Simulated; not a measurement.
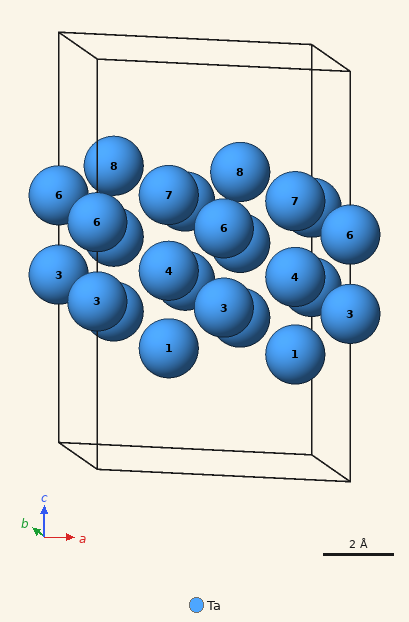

The structure as given in the input (spheres-only view of the 2 × 1 repeat of the cell, with the vacuum cut short, seen slightly off an axis; atoms are numbered from 1 in the order of the input). An atom can appear more than once, as a periodic image.

# Ta: single-point calculation

The run: single-point calculation of Ta (slab, 8 atoms in the cell). Method and program: DFT, PBEsol, plane waves, PAW, no spin polarisation.

The structure derives from an entry of the Crystallography Open Database. Some settings of this run were made unusual or wrong on purpose. Figures and captions count atoms from 1; the log counts them from 0 in places.

### Output
```
Engine: dft, x86_64-unknown-linux-gnu
Pseudopotentials: kind: paw
Pseudopotential: Ta, paw, valence charge 13, recommended cutoff 420 eV (normal), Ta.paw
Functional definition: PBEsol
  exchange = pbesol_x
  correlation = pbesol_c
Crystal: 8 atoms, lattice volume = 225.508 Å³
Basis set: ecut = 420 eV, 4443 PW (Γ), exchange–correlation on 50×50×256 points (8 copies of the dense FFT grid, shifted against one another)
Bands: 63, of which v1, the nominal top of the filled ones, is band 52 counted from 1 (51 counted from 0)
Symmetry: 6 space group operations
Space group: P3m1 (ITA 156), of the structure as read, at distance tolerance 6.1e-5 Å
k-points: 7 of 36 (time reversal used)
Non-local potential: Ta, projectors of the file, l = 0: 3, l = 1: 2, l = 2: 2, l = 3: 1
PAW form: soft (Blöchl's): semilocal exchange-correlation on the pseudo side does not see the compensation charge
PAW frozen core: Ta, regenerated for the run's functional, and the local potential with it (the file was generated under x = pbe(κ = 0.804, μ = 0.2195149727645171), c = pbe(β = 0.06672455060314922))
PAW one-centre angular grid: Ta, 590 points (default); XC on 64 Gauss nodes
Initial density: superposition of atomic densities (neutral atoms: chi_scale 0, normalization atom), corrected by the library's trained network
Initial wavefunctions: pseudopotential atomic-orbital guess
Functional: x = pbesol(κ = 0.804, μ = 0.12345679012345678), c = pbesol(β = 0.046)
SCF iter   1: F=—  HF=-78423.699059 eV  |F-HF|=—  |Δ(HF+E_count)|=         —  Δρ=1.19e-1  dr2=5.44e2  ethr=1.77e-3  p=0.126 e·Å  D=1.01e-1 V/Å  ΔV_dip=-1.91 eV  dr2_dipole=1.89e1  V_vac-E_F(+/−)=-2.56/-0.65 eV  ⟨swp⟩=16.6  Hψ=3140  notcnv=0
efield: sawtooth ramp at fractional position 0.9727 (placed from the atoms, in the widest stretch of the axis that holds none; the zero of the levels goes with the place), width 0.0400; the density the first Hamiltonian is built on has a dipole p = 0.126 e·Å; the dipole correction subtracts the counter field D = 1.01e-1 V/Å, which shifts the + side's vacuum level by -1.91 eV against the − side's; the planar-averaged density in the ramp window peaks in size at 1.4e-4 e/Å³
preconditioner: auto → LDOS  [metal: Δε(μ)=0.070 eV  Ē_g=5.274 eV  σ=0.100 eV  W_gap=0.37  n_scr=68 (ndim 8)  ℏωp=15.6 eV  f_vac=0.567  D(μ)=7.19/eV (n_scr^D=68)  β→1.0]
SCF iter   2: F=—  HF=-78403.561104 eV  |F-HF|=—  |Δ(HF+E_count)|=    2.01e1  Δρ=8.14e-2  dr2=2.67e1  ethr=1.77e-3  p=-0.091 e·Å  D=-7.29e-2 V/Å  ΔV_dip=1.38 eV  dr2_dipole=3.00e0  V_vac-E_F(+/−)=4.35/2.78 eV  ⟨swp⟩=7.6  Hψ=1853  notcnv=0  defer=35
SCF iter   3: F=—  HF=-78396.388808 eV  |F-HF|=—  |Δ(HF+E_count)|=    7.17e0  Δρ=2.08e-2  dr2=2.54e0  ethr=1.77e-3  p=-0.429 e·Å  D=-3.45e-1 V/Å  ΔV_dip=6.51 eV  dr2_dipole=8.32e-1  V_vac-E_F(+/−)=11.20/4.79 eV  ⟨swp⟩=7.4  Hψ=1678  notcnv=0  defer=25
SCF iter   4: F=—  HF=-78395.861390 eV  |F-HF|=—  |Δ(HF+E_count)|=   5.27e-1  Δρ=6.44e-3  dr2=4.02e-1  ethr=1.77e-3  p=-0.219 e·Å  D=-1.75e-1 V/Å  ΔV_dip=3.32 eV  dr2_dipole=2.83e-1  V_vac-E_F(+/−)=7.53/4.28 eV  ⟨swp⟩=6.4  Hψ=1100  notcnv=0  defer=24
SCF iter   5: F=—  HF=-78395.801210 eV  |F-HF|=—  |Δ(HF+E_count)|=   6.02e-2  Δρ=4.07e-3  dr2=1.41e-1  ethr=3.87e-4  p=-0.026 e·Å  D=-2.13e-2 V/Å  ΔV_dip=0.40 eV  dr2_dipole=3.11e-3  V_vac-E_F(+/−)=4.07/3.68 eV  ⟨swp⟩=5.6  Hψ=1096  notcnv=0  defer=24
SCF iter   6: F=—  HF=-78395.785217 eV  |F-HF|=—  |Δ(HF+E_count)|=   1.60e-2  Δρ=1.21e-3  dr2=4.37e-2  ethr=1.36e-4  p=0.030 e·Å  D=2.38e-2 V/Å  ΔV_dip=-0.45 eV  dr2_dipole=1.26e-2  V_vac-E_F(+/−)=3.08/3.52 eV  ⟨swp⟩=3.6  Hψ=918  notcnv=0  defer=24
SCF iter   7: F=—  HF=-78395.778147 eV  |F-HF|=—  |Δ(HF+E_count)|=   7.07e-3  Δρ=5.86e-4  dr2=7.92e-3  ethr=4.20e-5  p=0.008 e·Å  D=6.76e-3 V/Å  ΔV_dip=-0.13 eV  dr2_dipole=9.81e-4  V_vac-E_F(+/−)=3.52/3.64 eV  ⟨swp⟩=2.3  Hψ=532  notcnv=0  defer=24
SCF iter   8: F=—  HF=-78395.776691 eV  |F-HF|=—  |Δ(HF+E_count)|=   1.46e-3  Δρ=3.39e-4  dr2=1.36e-3  ethr=7.61e-6  p=-0.003 e·Å  D=-2.09e-3 V/Å  ΔV_dip=0.04 eV  dr2_dipole=7.63e-6  V_vac-E_F(+/−)=3.82/3.78 eV  ⟨swp⟩=3.0  Hψ=620  notcnv=0  defer=24
SCF iter   9: F=—  HF=-78395.776562 eV  |F-HF|=—  |Δ(HF+E_count)|=   1.29e-4  Δρ=1.58e-4  dr2=2.31e-4  ethr=1.31e-6  p=-0.003 e·Å  D=-2.48e-3 V/Å  ΔV_dip=0.05 eV  dr2_dipole=4.00e-5  V_vac-E_F(+/−)=3.90/3.85 eV  ⟨swp⟩=3.4  Hψ=834  notcnv=0  defer=24
SCF iter  10: F=—  HF=-78395.776565 eV  |F-HF|=—  |Δ(HF+E_count)|=   2.69e-6  Δρ=5.49e-5  dr2=1.66e-5  ethr=2.22e-7  p=-0.002 e·Å  D=-1.58e-3 V/Å  ΔV_dip=0.03 eV  dr2_dipole=2.26e-7  V_vac-E_F(+/−)=3.90/3.87 eV  ⟨swp⟩=3.0  Hψ=848  notcnv=0  defer=24
SCF iter  11: F=—  HF=-78395.776884 eV  |F-HF|=—  |Δ(HF+E_count)|=   3.18e-4  Δρ=1.86e-5  dr2=1.65e-6  ethr=1.59e-8  p=-0.002 e·Å  D=-1.33e-3 V/Å  ΔV_dip=0.03 eV  dr2_dipole=2.18e-8  V_vac-E_F(+/−)=3.90/3.87 eV  ⟨swp⟩=3.6  Hψ=975  notcnv=0  defer=24
SCF iter  12: F=—  HF=-78395.776885 eV  |F-HF|=—  |Δ(HF+E_count)|=   1.33e-6  Δρ=6.02e-6  dr2=2.11e-7  ethr=1.58e-9  p=-0.001 e·Å  D=-1.18e-3 V/Å  ΔV_dip=0.02 eV  dr2_dipole=1.01e-8  V_vac-E_F(+/−)=3.90/3.87 eV  ⟨swp⟩=3.6  Hψ=869  notcnv=0  defer=24
SCF iter  13: F=-78395.776885 eV  HF=-78395.776885 eV  |F-HF|=1.51e-8  |Δ(HF+E_count)|=   1.14e-7  Δρ=1.88e-6  dr2=3.44e-8  ethr=9.62e-11  p=-0.001 e·Å  D=-1.13e-3 V/Å  ΔV_dip=0.02 eV  dr2_dipole=6.13e-10  V_vac-E_F(+/−)=3.90/3.88 eV  ⟨swp⟩=24.4  Hψ=3656  notcnv=0
SCF 1 converged in 13 iterations: F = -78395.776885 eV  dr2 = 3.44e-8
  greatest PAW one-centre occupation: 1.000 electrons in one spin orbital (limit 2), on the Ta atom at site 1 (counted from 0), in its partial waves of l = 0
```

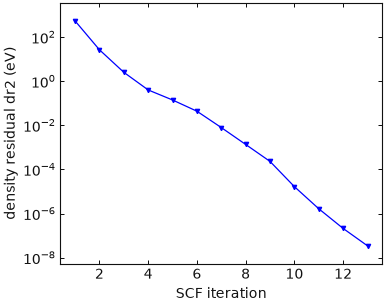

Convergence of the self-consistent field: density residual dr2 against the SCF iteration. The residual falls at every step.

```
SCF converged after 13 iterations
Free energy (F): -78395.776885 eV
Harris-Foulkes:  -78395.776885 eV  (|F-HF|=1.51e-8)
Internal energy: -78395.755208 eV  (E = F + TS)
E sigma→0 (E₀):  -78395.766046 eV
Entropy (-TS):   -0.021677 eV (-2.710 meV/atom)
Fermi energy:    10.216577 eV
Dipole field:    D = -0.001165 V/Å  (p = -0.001452 e·Å, saw-weighted, corrected)
Work function:   Φ+ = 3.8966 eV   Φ− = 3.8746 eV
Levels:          The Fermi level and band energies are counted from a zero that moves with the ramp; work functions are not
--- Per-component energies (eV) ---
  E_band       = -1830.841404
  E_kinetic    = 3201.460878
  E_local      = -122272.869349  (includes V_loc(G=0)·N_el)
  E_nonlocal   = 244.779031
  E_hartree    = 59856.248414
  E_xc         = -1809.192260
  E_vxc        = -1724.643933  (∫ρ·V_xc dr)
  E_paw        = -66240.949648  (= ΣΔE_a)
  E_vpaw       = -992.032353  (= ΣTr[D̂ρ^β])
  E_aug_tail   = 0.001196  (compensation charges beyond the density's cutoff)
  E_efield     = 0.000001  (sawtooth field / dipole correction)
  E_vefield    = 0.011242  (∫n·V_field dr)
  E_ewald      = 48623.057359
  E_core_change = 1.709172  (= ΣΔE_core)
  E_smearing   = -0.021677  (= −TS)
  E_closure    = 0.000000  (closes the sum)
  Σ components = -78395.776885   (vs F -78395.776885, Δ=0.00e0)
--- Forces (eV/Å), atoms counted from 1 ---
  atom   1  Ta     0.00000000    -0.00000000   -15.91348510
  atom   2  Ta     0.00000000    -0.00000000   -14.58635424
  atom   3  Ta    -0.00000000    -0.00000000    -8.53189715
  atom   4  Ta     0.00000000     0.00000000    -0.98381191
  atom   5  Ta     0.00000000    -0.00000000    -2.82987457
  atom   6  Ta    -0.00000000     0.00000000     4.45984360
  atom   7  Ta     0.00000000     0.00000000    13.10358813
  atom   8  Ta     0.00000000     0.00000000    25.28209897
  max |Σ_I F_I| component: 1.08e-4 eV/Å
--- Band table (eV; the first three rows and the last of 7) ---
  k-point 0: bands = ["-58.3976", "-57.7632", "-57.0782", "-56.6393", "-56.5722", "-56.4537", "-56.0511", "-55.6890", "-27.3558", "-26.7631", "-26.7631", "-26.4652", "-26.4652", "-26.2828", "-26.0818", "-26.0818", "-25.6234", "-25.6234", "-24.8686", "-24.5032", "-24.5032", "-24.2410", "-24.1286", "-22.7411", "-22.6562", "-22.6562", "-21.9974", "-21.3716", "-21.3716", "-21.2979", "-20.8742", "-20.8742", "0.2280", "0.2280", "2.0037", "4.1520", "4.1520", "4.4642", "5.7405", "6.2187", "6.2551", "6.2551", "6.9675", "7.3568", "7.3568", "8.4289", "8.4289", "8.8461", "8.8560", "8.8560", "9.6127", "9.7159", "9.7159", "10.0373", "10.2624", "10.2624", "11.7222", "12.0905", "14.0162", "14.0507", "14.6376", "14.6376", "14.7962"]
  k-point 1: bands = ["-58.2691", "-57.6599", "-57.0330", "-56.6928", "-56.6050", "-56.5170", "-56.1475", "-55.7915", "-27.6481", "-27.6240", "-27.3220", "-26.6708", "-26.6513", "-26.1555", "-25.5742", "-25.3995", "-25.1555", "-25.0788", "-24.8980", "-24.4800", "-24.2424", "-24.1593", "-23.6500", "-22.8848", "-22.5558", "-22.3566", "-22.0459", "-21.7112", "-21.4154", "-21.3895", "-21.1703", "-20.9321", "0.6944", "0.9700", "2.9061", "3.8784", "4.3350", "4.4511", "4.7808", "5.4402", "5.7747", "5.7969", "6.3180", "6.5486", "7.2012", "7.7880", "7.7897", "8.4854", "8.7880", "9.7046", "10.1025", "10.1055", "10.3542", "10.9353", "11.1449", "11.6069", "12.0449", "12.4536", "13.5225", "13.7994", "14.1318", "14.2494", "14.4269"]
  k-point 2: bands = ["-57.9233", "-57.3921", "-56.9703", "-56.8878", "-56.6949", "-56.5768", "-56.3663", "-56.0487", "-28.3238", "-28.1044", "-27.1814", "-27.1610", "-26.8276", "-26.0875", "-25.5999", "-25.5080", "-24.8131", "-24.5004", "-24.2311", "-23.8927", "-23.5954", "-23.5891", "-23.3421", "-23.1166", "-22.5649", "-22.3655", "-22.1120", "-21.8230", "-21.6863", "-21.4928", "-21.2206", "-21.0639", "2.0309", "2.2599", "2.4927", "3.3403", "4.2943", "4.8509", "4.9015", "5.2321", "5.2559", "5.6288", "6.0956", "6.5527", "6.7502", "6.7884", "7.3507", "7.9912", "8.0538", "9.6429", "9.7446", "9.8588", "10.7330", "10.8649", "10.9757", "11.5746", "12.3109", "13.1419", "13.2301", "13.3941", "14.0106", "14.7513", "14.9959"]
  k-point 6: bands = ["-57.4407", "-57.2055", "-56.9871", "-56.9346", "-56.7681", "-56.6778", "-56.5760", "-56.3826", "-28.2750", "-27.5208", "-27.3568", "-27.1079", "-27.0955", "-26.9341", "-26.3200", "-25.2156", "-25.1418", "-24.5792", "-24.0731", "-23.6730", "-23.2005", "-23.1361", "-22.9817", "-22.9166", "-22.4020", "-22.0009", "-21.9958", "-21.9841", "-21.5800", "-21.5178", "-21.3027", "-20.9947", "2.5605", "2.6012", "3.2138", "3.2470", "3.5380", "3.8836", "4.7866", "4.9199", "5.3786", "5.4978", "5.8637", "6.1066", "7.0409", "7.4258", "7.4670", "8.3612", "9.3011", "9.6229", "9.7246", "10.1774", "10.2383", "10.8541", "11.0215", "11.3913", "11.6259", "12.3755", "12.5207", "13.3666", "13.4385", "13.5494", "13.9407"]
```

The run was set up as follows.

### The input
```yaml
crystal:
  lattice:
    - [3.71148416, 0.0, 0.0]
    - [-1.85574208, 3.21423957, 0.0]
    - [0.0, 0.0, 18.90322473]
  atoms:
    - { symbol: Ta, position: [0.6666666667, 0.3333333333, 0.359726983] }
    - { symbol: Ta, position: [0.3333333333, 0.6666666667, 0.3998049879] }
    - { symbol: Ta, position: [0.0, 0.0, 0.4398829927] }
    - { symbol: Ta, position: [0.6666666667, 0.3333333333, 0.4799609976] }
    - { symbol: Ta, position: [0.3333333333, 0.6666666667, 0.5156858158] }
    - { symbol: Ta, position: [0.0, 0.0, 0.5628320807] }
    - { symbol: Ta, position: [0.6666666667, 0.3333333333, 0.5975328126] }
    - { symbol: Ta, position: [0.3333333333, 0.6666666667, 0.6257536915] }
basis:
  ecutwfc: 420
kpoints:
  mp_grid: { grid: [6, 6, 1] }
hamiltonian:
  xc: pbesol
scf:
  occupations: { method: gaussian, width: 0.1 }
  max_iter: 100
output:
  forces: true
  eigenvalues: true
efield:
  axis: 3
  dipole_correction: true
  ramp_width: 0.04
```

Command:
```bash
dft run input.yaml --threads 4 --pin off --max-ram 10240MiB --backend cpu --events-out ev --progress --plain --runs-dir out
```

### What the run reported

```json
{"quantity": "outcome", "value": "converged"}
{"quantity": "electrons treated", "value": "104"}
{"quantity": "free energy", "value": "−78395.7769 eV"}
{"quantity": "Fermi energy", "value": "10.217 eV"}
{"quantity": "gap on the k-point mesh", "value": "none (metallic)"}
{"quantity": "largest force (length of the vector)", "value": "25.282 eV/Å"}
{"quantity": "hardware", "value": "4 threads of Intel Xeon @ 2.50GHz (Skylake/Cascade Lake), 189 GiB of memory available, shared host"}
{"quantity": "wall time", "value": "8.2 s (CPU time 29 s)"}
{"quantity": "peak memory", "value": "0.58 GiB"}
```

A setting was made wrong on purpose: a lattice far too small (`crystal.lattice`). The atoms are squeezed together and the pressure is enormous. The program still converged; that alone doesn't make its numbers results for the intended system.
